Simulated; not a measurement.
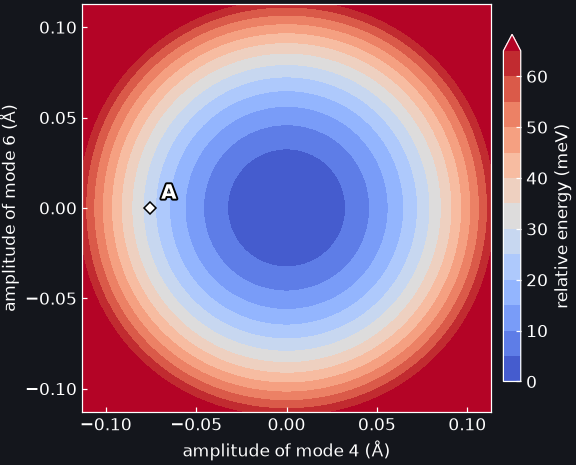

HfB (Fm-3m, No. 225; 2 atoms in the cell). The energy is mapped over two normal modes frozen in (zone-centre modes of the 2-atom cell of this scan). First axis: amplitude of mode 4 (471 cm⁻¹), largest displacement. Second axis: amplitude of mode 6 (471 cm⁻¹), largest displacement. Nothing is relaxed (the cell and all other modes fixed). The scan uses a 7 × 7 grid; 10 points were computed and 39 follow by symmetry. Points are written as (first, second). All energies are given in meV per cell relative to the lowest grid point. Theory: DFT PBEsol, scalar-relativistic, plane waves, PAW. Settings: cutoff 520 eV, k-mesh 16×16×16, gaussian smearing 0.15 eV, no spin polarisation.

Drawn: filled contours, one colour for all values above the top of the scale, the point A. Between grid points the surface is interpolated.

Which way does the force act at A, and how strong is it?

A, at (−0.075 Å, 0.000 Å), is not a stationary point. The computed force is 730 meV for each Å towards larger values of the first coordinate and nearly zero along the second coordinate.

The run behind this (2 atoms in its input) needed 14 min of wall time on one thread of Arm Neoverse N1. Command: `dft run input.yaml --threads 1 --pin off --max-ram 2048MiB --backend cpu --events-out ev --progress --plain --runs-dir out`. The host was shared, so the time is rough. The program was a development build.
